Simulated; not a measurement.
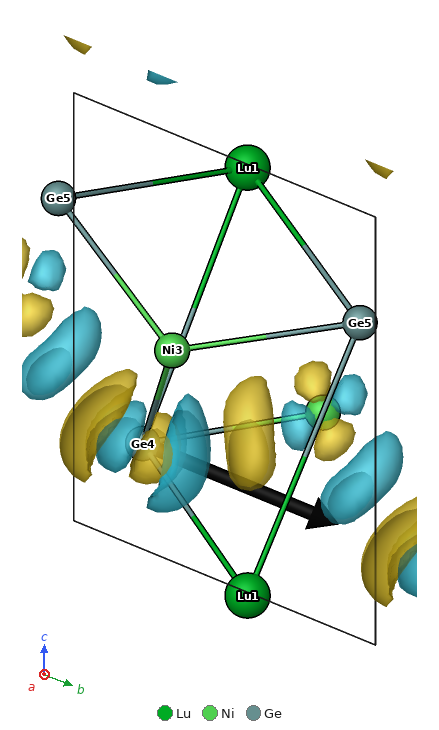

LuNi$_{2}$Ge$_{2}$. Ge4 was moved by 0.10 Å along [0 1 0] in the axes of the cell drawn (arrow, not to scale). Change of the density less the rigid motion of the neutral atom's own density: yellow surfaces at +0.008 and cyan ones at −0.008 e/Å³, in the cell of the calculation (origin moved) seen along the a axis.

Space group I4/mmm; the calculation finds a residual pressure of about 5 GPa at this fixed cell; computed without spin polarisation. The cell comes from a database of computed structures, not from a measurement.

Computed with an electronic-structure code, DFT PBE, scalar-relativistic, plane waves, PAW.

Core electrons are frozen (PAW), so the fields are smoothed inside the atomic spheres.

Input

```
crystal:
  lattice:
    - [3.9858540108, 0.0, 0.0]
    - [0.0, 3.9858540108, 0.0]
    - [-1.9929270054, -1.9929270054, 4.8354925014]
  atoms:
    - { symbol: Lu, position: [0.0, 0.0, 0.0] }
    - { symbol: Ni, position: [0.75, 0.25, 0.5] }
    - { symbol: Ni, position: [0.25, 0.75, 0.5] }
    - { symbol: Ge, position: [0.62709287, 0.6521815962, 0.25418574] }
    - { symbol: Ge, position: [0.37290713, 0.37290713, 0.74581426] }
basis:
  ecutwfc: 420
  fft_grid_basis: typed
kpoints:
  mp_grid: { grid: [10, 10, 10] }
hamiltonian:
  xc: pbe
scf:
  occupations: { method: gaussian, width: 0.05 }
output:
  forces: true
  stress: true
  eigenvalues: true
  bader: true
  write_density: true
  volumetric_format: npy
```

Launched as:

```sh
dft run input.yaml --threads 2 --pin off --max-ram 4096MiB --backend cpu --events-out ev --progress --plain --runs-dir out
```

The picture shows the cell of the calculation (origin moved) (a = 3.99 Å, b = 3.99 Å, c = 5.60 Å, α = 110.86°, β = 110.86°, γ = 90.00°).

Question: Describe the electronic response.

Answer: About 0.07 e is rearranged in the cell. Outside the cores the largest gain, 0.02 e/Å³, lies 1.0 Å from a nickel nucleus and 1.3 Å from a germanium one, and the largest loss, 0.017 e/Å³, lies 1.0 Å from a nickel nucleus and 1.4 Å from a germanium one.

Question: How much does the computed force on the atom change?

Answer: The force on it changes by 1.08 eV/Å along the move, against it: a stiffness of about 11 eV/Å² for this sublattice shift.

Run times: 72 s (moved atom) and 33 s (base cell), on 2 threads of Intel(R) Xeon(R) Platinum 8375C CPU @ 2.90GHz (Ice Lake), on a shared host.
